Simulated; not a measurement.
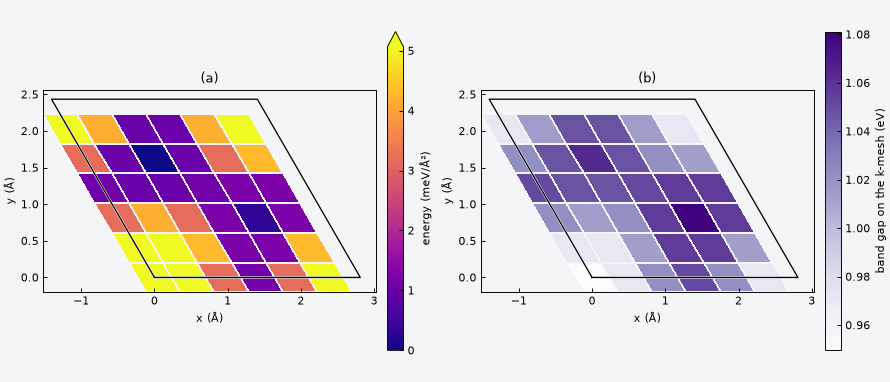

A bilayer of two NiO₂ sheets (1T type) (6 atoms in the cell). 
- The upper layer of a bilayer is slid over the lower one; relaxed at each slide: nothing; the origin of the map has O4 above O3; the distance between the facing planes is held at 2.55 Å.
- Places are given modulo a cell vector. The map is drawn in real space over the plane of the slide.
- The grid has 6 × 6 points; 10 points were computed and 26 follow by symmetry.
- All energies are given in meV/Å² relative to the lowest grid point.
- At a held distance the lowest stacking need not be the one that binds best once the distance relaxes.
- Computed with an electronic-structure code, DFT PBE+D3(BJ), scalar-relativistic, plane waves, PAW. Settings: cutoff 420 eV, k-mesh 12×12×1, gaussian smearing 0.05 eV, no spin polarisation.

Panel (a) is the energy; panel (b) is the computed band gap on the k-mesh, in eV.

In the figure: one coloured cell a grid point, the outline of one cell of the plane, one colour for all values above the top of the scale.

Q: How does the band gap on the k-mesh vary over the map, and what is it at the lowest grid point?

A: It runs from 0.95 eV at (0/6, 0/6) of the cell vectors to 1.08 eV at (4/6, 2/6) of the cell vectors. At the lowest grid point, (2/6, 4/6) of the cell vectors, it is 1.06 eV.

```tsv
second ↓, first →	0/6	1/6	2/6	3/6	4/6	5/6
5/6	0.97	1.01	1.05	1.05	1.01	0.97
4/6	1.02	1.05	1.06	1.05	1.02	1.01
3/6	1.05	1.05	1.05	1.05	1.06	1.06
2/6	1.02	1.01	1.02	1.06	1.08	1.06
1/6	0.97	0.97	1.01	1.06	1.06	1.01
0/6	0.95	0.97	1.02	1.05	1.02	0.97
```

The run behind this (6 atoms in its input) took 4.1 min on one thread of Intel Xeon Platinum 8488C (Sapphire Rapids). Command: `dft run input.yaml --threads 1 --pin off --max-ram 3072MiB --backend cpu --events-out ev --progress --plain --runs-dir out`. The host was shared, so the time is rough. The program was a development build.
